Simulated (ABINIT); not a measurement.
## Mo: single-point calculation

Mo (I4/mmm, 1 atom in the cell), computed with Kohn-Sham DFT of a periodic cell, PBEsol, JTH PAW PBE v2.0, no spin polarisation (ABINIT 10.8.3).

The structure derives from a Materials Project entry. The geometry was changed: uniaxial strain of -2 %.

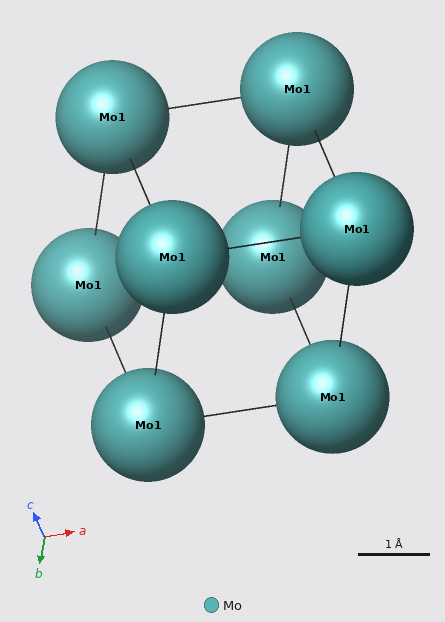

The structure as given in the input (spheres-only view of the cell of the calculation, seen at an oblique angle; atoms are numbered from 1 in the order of the input). An atom can appear more than once, as a periodic image.

Input
```
# Pseudopotentials
pp_dirpath "./"
pseudos "Mo.GGA_PBE-JTH.xml"

# Structure
acell 3*1.0
rprim
    -2.9929651906     2.9929651906     2.9331058869
     2.9929651906    -2.9929651906     2.9331058869
     2.9929651906     2.9929651906    -2.9331058869
ntypat 1
znucl 42
natom 1
typat 1
xred
     0.0000000000     0.0000000000     0.0000000000
chkprim 0
chksymtnons 0
tolsym 1.0e-6

# Plane-wave basis
ecut 15.0
pawecutdg 30.0
pawxcdev 0

# k points
kptopt 1
ngkpt 12 12 12
nshiftk 1
shiftk 0.0 0.0 0.0

# Exchange and correlation
ixc -116133

# Bands and occupations
nband 11
occopt 3
tsmear 0.05 eV

# SCF cycle
nstep 100
tolvrs 1.0e-9

# Output
iomode 3
prtwf 0
prtden 0
prteig 0
prtebands 0
enunit 2
```

Command:
```bash
abinit run.abi > log 2>&1
```

The program's output
```
.Version 10.8.3 of ABINIT
 Symmetries : space group I4/m m m (#139); Bravais tI (body-center tetrag.)
================================================================================
 Values of the parameters that define the memory need of the present run
     intxc =       0    ionmov =       0      iscf =      17    lmnmax =      18
     lnmax =       6     mgfft =      18  mpssoang =       3    mqgrid =    3001
     natom =       1  nloc_mem =       2    nspden =       1   nspinor =       1
    nsppol =       1      nsym =      16    n1xccc =       1    ntypat =       1
    occopt =       3   xclevel =       2
       mpw =         317          nfft =        5832          nkpt =         163
 PAW method is used; the additional fine FFT grid is defined by:
   mgfftf=        27    nfftf =     19683
================================================================================
================================================================================

--------------------------------------------------------------------------------
------------- Echo of variables that govern the present computation ------------
--------------------------------------------------------------------------------
 -outvars: echo values of preprocessed input variables --------
            acell      1.0000000000E+00  1.0000000000E+00  1.0000000000E+00 Bohr
              amu      9.59400000E+01
          chkprim           0
      chksymtnons           0
             ecut      1.50000000E+01 Hartree
           enunit           2
                       outvar_i_n : Printing only first  50 k-points.
              ixc     -116133
                       outvar_i_n : Printing only first  50 k-points.
         kptrlatt       12    0    0      0   12    0      0    0   12
          kptrlen      6.17956792E+01
            natom           1
            nband          11
            ngfft          18      18      18
          ngfftdg          27      27      27
             nkpt         163
            nstep         100
             nsym          16
           ntypat           1
                       prtocc : prtvol=0, do not print more k-points.
           occopt           3
        pawecutdg      3.00000000E+01 Hartree
         pawxcdev           0
           prtden           0
        prtebands           0
           prteig           0
            prtwf           0
            rprim     -2.9929651906E+00  2.9929651906E+00  2.9331058869E+00
                       2.9929651906E+00 -2.9929651906E+00  2.9331058869E+00
                       2.9929651906E+00  2.9929651906E+00 -2.9331058869E+00
          spgroup         139
           tolsym      1.00000000E-06
           tolvrs      1.00000000E-09
           tsmear      1.83746611E-03 Hartree
            typat      1
           useylm           1
                       outvars : Printing only first  50 k-points.
            znucl       42.00000

================================================================================

 chkinp: Checking input parameters for consistency.

================================================================================
== DATASET  1 ==================================================================

--- !DatasetInfo
iteration_state: {dtset: 1, }
dimensions: {natom: 1, nkpt: 163, mband: 11, nsppol: 1, nspinor: 1, nspden: 1, mpw: 317, }
cutoff_energies: {ecut:  15.0, pawecutdg:  30.0, }
electrons: {nelect:   1.40000000E+01, charge:   0.00000000E+00, occopt:   3.00000000E+00, tsmear:   1.83746611E-03, }
meta: {optdriver: 0, ionmov: 0, optcell: 0, iscf: 17, paral_kgb: 0, }
...

 Real(R)+Recip(G) space primitive vectors, cartesian coordinates (Bohr,Bohr^-1):
 R(1)= -2.9929652  2.9929652  2.9331059  G(1)=  0.0000000  0.1670584  0.1704678
 R(2)=  2.9929652 -2.9929652  2.9331059  G(2)=  0.1670584  0.0000000  0.1704678
 R(3)=  2.9929652  2.9929652 -2.9331059  G(3)=  0.1670584  0.1670584  0.0000000
 Unit cell volume ucvol=  1.0509718E+02 bohr^3
 Angles (23,13,12)=  1.08930174E+02  1.08930174E+02  1.10558818E+02 degrees

 Coarse grid specifications (used for wave-functions):

 getcut: wavevector=  0.0000  0.0000  0.0000  ngfft=  18  18  18
         ecut(hartree)=     15.000   => boxcut(ratio)=   2.00523

 Fine grid specifications (used for densities):

 getcut: wavevector=  0.0000  0.0000  0.0000  ngfft=  27  27  27
         ecut(hartree)=     30.000   => boxcut(ratio)=   2.04903

--- Pseudopotential description ------------------------------------------------
- pspini: atom type   1  psp file is ./Mo.GGA_PBE-JTH.xml
 Pseudopotential format is: paw10
 basis_size (lnmax)=  6 (lmn_size= 18), orbitals=   0   0   1   1   2   2
 Spheres core radius: rc_sph= 2.20740211
 Shapefunction is SIN type: shapef(r)=[sin(pi*r/rshp)/(pi*r/rshp)]**2
 Radius for shape functions =  1.91008465
 Compensation charge density is not taken into account in XC energy/potential

   3.87899950E+02                                ecore*ucvol(ha*bohr**3)
--------------------------------------------------------------------------------

================================================================================

--- !BeginCycle
iteration_state: {dtset: 1, }
solver: {iscf: 17, nstep: 100, nline: 4, wfoptalg: 10, }
tolerances: {tolvrs: 1.00E-09, }
...

     iter   Etot(hartree)      deltaE(h)  residm     nres2
 ETOT  1  -68.604024745995    -6.860E+01 2.153E+00 4.592E+00
 ETOT  2  -68.843944019045    -2.399E-01 5.116E-02 5.825E-01
 ETOT  3  -68.841628270827     2.316E-03 3.531E-02 6.574E-02
 ETOT  4  -68.841722558203    -9.429E-05 2.475E-03 6.875E-03
 ETOT  5  -68.841740243688    -1.769E-05 1.384E-03 1.542E-05
 ETOT  6  -68.841740982703    -7.390E-07 1.218E-03 3.563E-06
 ETOT  7  -68.841741011562    -2.886E-08 2.697E-04 2.626E-07
 ETOT  8  -68.841741013116    -1.554E-09 5.339E-04 3.352E-09
 ETOT  9  -68.841741013191    -7.481E-11 1.129E-04 2.922E-10

 At SCF step    9       nres2   =  2.92E-10 < tolvrs=  1.00E-09 =>converged.

 Cartesian components of stress tensor (hartree/bohr^3)
  sigma(1 1)=  2.15401011E-04  sigma(3 2)=  0.00000000E+00
  sigma(2 2)=  2.15401011E-04  sigma(3 1)=  0.00000000E+00
  sigma(3 3)= -4.50678702E-05  sigma(2 1)=  0.00000000E+00

--- !ResultsGS
iteration_state: {dtset: 1, }
comment   : Summary of ground state results
lattice_vectors:
- [ -2.9929652,   2.9929652,   2.9331059, ]
- [  2.9929652,  -2.9929652,   2.9331059, ]
- [  2.9929652,   2.9929652,  -2.9331059, ]
lattice_lengths: [   5.14964,    5.14964,    5.14964, ]
lattice_angles: [108.930, 108.930, 110.559, ] # degrees, (23, 13, 12)
lattice_volume:   1.0509718E+02
convergence: {deltae: -7.481E-11, res2:  2.922E-10, residm:  1.129E-04, diffor: null, }
etotal    :  -6.88417410E+01
entropy   :   0.00000000E+00
fermie    :   4.99187472E-01
cartesian_stress_tensor: # hartree/bohr^3
- [  2.15401011E-04,   0.00000000E+00,   0.00000000E+00, ]
- [  0.00000000E+00,   2.15401011E-04,   0.00000000E+00, ]
- [  0.00000000E+00,   0.00000000E+00,  -4.50678702E-05, ]
pressure_GPa:  -3.7829E+00
xred      :
- [  0.0000E+00,   0.0000E+00,   0.0000E+00, Mo]
cartesian_forces: # hartree/bohr
- [ -0.00000000E+00,  -0.00000000E+00,  -0.00000000E+00, ]
force_length_stats: {min:   0.00000000E+00, max:   0.00000000E+00, mean:   0.00000000E+00, }
...

 Integrated electronic density in atomic spheres:
 ------------------------------------------------
 Atom  Sphere_radius  Integrated_density
    1        2.20740         11.29560069

================================================================================

 ----iterations are completed or convergence reached----

 Mean square residual over all n,k,spin=   53.345E-08; max=  11.288E-05
 reduced coordinates (array xred) for    1 atoms
       0.000000000000      0.000000000000      0.000000000000
 rms dE/dt=  0.0000E+00; max dE/dt=  0.0000E+00; dE/dt below (all hartree)
    1       0.000000000000      0.000000000000      0.000000000000

 cartesian coordinates (angstrom) at end:
    1      0.00000000000000     0.00000000000000     0.00000000000000

 cartesian forces (hartree/bohr) at end:
    1     -0.00000000000000    -0.00000000000000    -0.00000000000000
 frms,max,avg= 0.0000000E+00 0.0000000E+00   0.000E+00  0.000E+00  0.000E+00 h/b

 cartesian forces (eV/Angstrom) at end:
    1     -0.00000000000000    -0.00000000000000    -0.00000000000000
 frms,max,avg= 0.0000000E+00 0.0000000E+00   0.000E+00  0.000E+00  0.000E+00 e/A
 length scales=  1.000000000000  1.000000000000  1.000000000000 bohr
              =  0.529177210544  0.529177210544  0.529177210544 angstroms
 Fermi (or HOMO) energy (hartree) =   0.49919   Average Vxc (hartree)=  -0.47070
 Eigenvalues (hartree) for nkpt= 163  k points:
 kpt#   1, nband= 11, wtk=  0.00058, kpt=  0.0000  0.0000  0.0000 (reduced coord)
  -1.74795   -0.76567   -0.76567   -0.76526    0.23334    0.44556    0.45429    0.45429
   0.55649    0.56766    1.04833
      occupation numbers for kpt#   1
   2.00000    2.00000    2.00000    2.00000    2.00000    2.00000    2.00000    2.00000
   0.00000    0.00000    0.00000
 prteigrs : prtvol=0 or 1, do not print more k-points.

 Fermi (or HOMO) energy (eV) =  13.58358   Average Vxc (eV)= -12.80844
 Eigenvalues (   eV  ) for nkpt= 163  k points:
 kpt#   1, nband= 11, wtk=  0.00058, kpt=  0.0000  0.0000  0.0000 (reduced coord)
 -47.56417  -20.83500  -20.83500  -20.82373    6.34963   12.12435   12.36176   12.36176
  15.14277   15.44692   28.52664
 prteigrs : prtvol=0 or 1, do not print more k-points.

--- !EnergyTerms
iteration_state     : {dtset: 1, }
comment             : Components of total free energy in Hartree
kinetic             :  9.64353711354932E+00
hartree             :  1.01297456222162E+01
xc                  : -3.84367295794155E+00
Ewald energy        : -5.99826140074290E+01
psp_core            :  3.69086923795834E+00
local_psp           : -3.69660163004324E+01
PAW spherical_terms :  8.48649888236436E+00
internal            : -6.88416524097148E+01
'-kT*entropy'       : -8.99670308560377E-05
total_energy        : -6.88417423767457E+01
total_energy_eV     : -1.87327924165994E+03
...

--- !EnergyTermsDC
iteration_state     : {dtset: 1, }
comment             : '"Double-counting" decomposition of free energy'
band_energy         : -5.84244605807932E+00
Ewald energy        : -5.99826140074290E+01
psp_core            :  3.69086923795834E+00
xc_dc               : -8.94684407701648E+00
PAW spherical_terms :  2.23938385840609E+00
internal            : -6.88416510461604E+01
'-kT*entropy'       : -8.99670308560377E-05
total_energy_dc     : -6.88417410131912E+01
total_energy_dc_eV  : -1.87327920455574E+03
...

--- !EnergyTermsWithPAWCore
iteration_state     : {dtset: 1, }
comment             : 'Components of total free energy, including PAW core contributions'
Total energy        : -4.04687384994078E+03
Total energy DC     : -4.04687384857722E+03
Total energy (eV)   : -1.10121047419499E+05
Total energy DC (eV): -1.10121047382394E+05
...

 Cartesian components of stress tensor (hartree/bohr^3)
  sigma(1 1)=  2.15401011E-04  sigma(3 2)=  0.00000000E+00
  sigma(2 2)=  2.15401011E-04  sigma(3 1)=  0.00000000E+00
  sigma(3 3)= -4.50678702E-05  sigma(2 1)=  0.00000000E+00

-Cartesian components of stress tensor (GPa)         [Pressure= -3.7829E+00 GPa]
- sigma(1 1)=  6.33731653E+00  sigma(3 2)=  0.00000000E+00
- sigma(2 2)=  6.33731653E+00  sigma(3 1)=  0.00000000E+00
- sigma(3 3)= -1.32594252E+00  sigma(2 1)=  0.00000000E+00

== END DATASET(S) ==============================================================
================================================================================

 -outvars: echo values of variables after computation  --------
            acell      1.0000000000E+00  1.0000000000E+00  1.0000000000E+00 Bohr
           etotal     -6.8841741013E+01
            fcart     -0.0000000000E+00 -0.0000000000E+00 -0.0000000000E+00
            rprim     -2.9929651906E+00  2.9929651906E+00  2.9331058869E+00
                       2.9929651906E+00 -2.9929651906E+00  2.9331058869E+00
                       2.9929651906E+00  2.9929651906E+00 -2.9331058869E+00
           strten      2.1540101060E-04  2.1540101060E-04 -4.5067870234E-05
                       0.0000000000E+00  0.0000000000E+00  0.0000000000E+00
 Calculation completed.
```

Results in brief

| quantity | value |
| --- | --- |
| outcome | converged |
| space group (tolerance 0.01 Å) | I4/mmm (139) |
| electrons treated | 14 |
| free energy | −1873.2792 eV |
| Fermi energy | 13.584 eV |
| gap on the k-point mesh | none (metallic) |
| pressure | −3.78 GPa |
| largest force (length of the vector) | under 0.001 eV/Å |
| hardware | 1 thread of Arm Neoverse N1, 98 GiB of memory available, shared host |
| wall time | 22 s |
| peak memory | 0.1 GiB |
